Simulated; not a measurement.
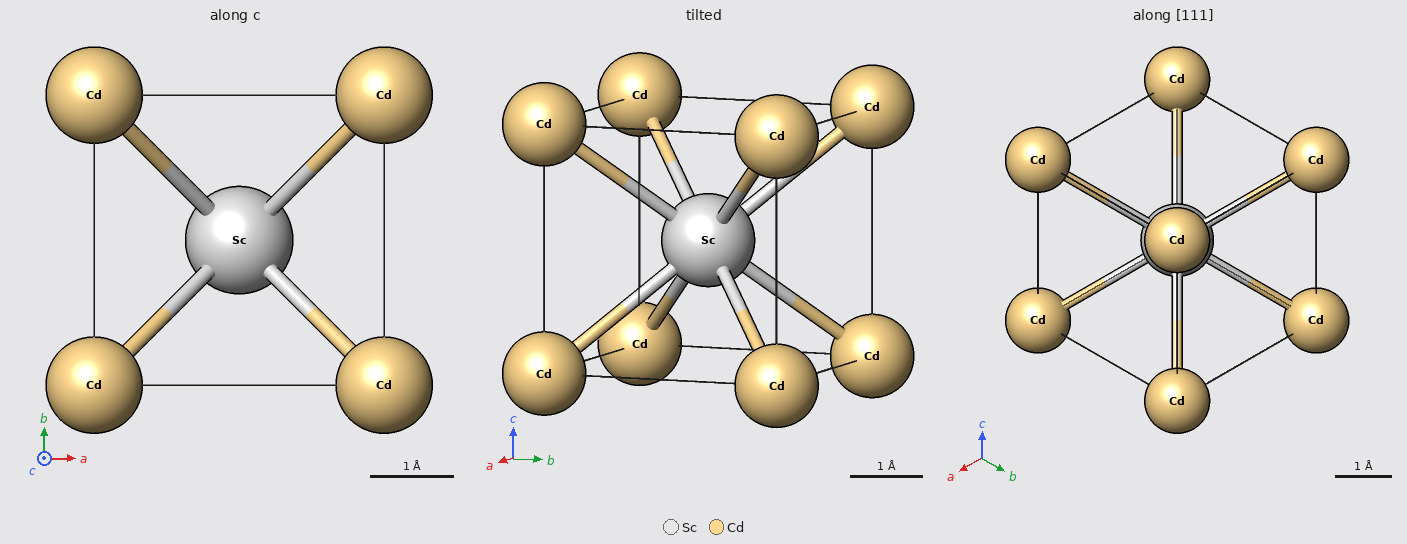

A ball-and-stick rendering, viewed along the c axis, slightly off an axis and along [111]. The wireframe shows the conventional unit cell.

Bond cut-offs: Cd–Sc up to 3.42 Å (cut-off distances).

Find the formula by counting the atoms in the cell.

ScCd. The cell holds 1 Sc, 1 Cd, counting shared atoms by their share.

Which space group does it belong to?

Pm-3m (No. 221), with Sc on 1b and Cd on 1a.

Which textbook structure type do you recognise?

Caesium chloride (CsCl, B2) type.

What is the topology of the bonding, in broad terms?

The bonds build a three-dimensional framework.

The model was built from a structure listed in the Materials Project. Earlier steps of the study may have refined or changed the cell and positions. It was run through an electronic-structure code as a DFT input.

Run time: the PBE single point behind this (2 atoms in its input) needed 0.93 s of wall time on one thread of Arm Neoverse V2, with a peak memory of 0.29 GiB. The host was shared with other jobs. The program was a development build.
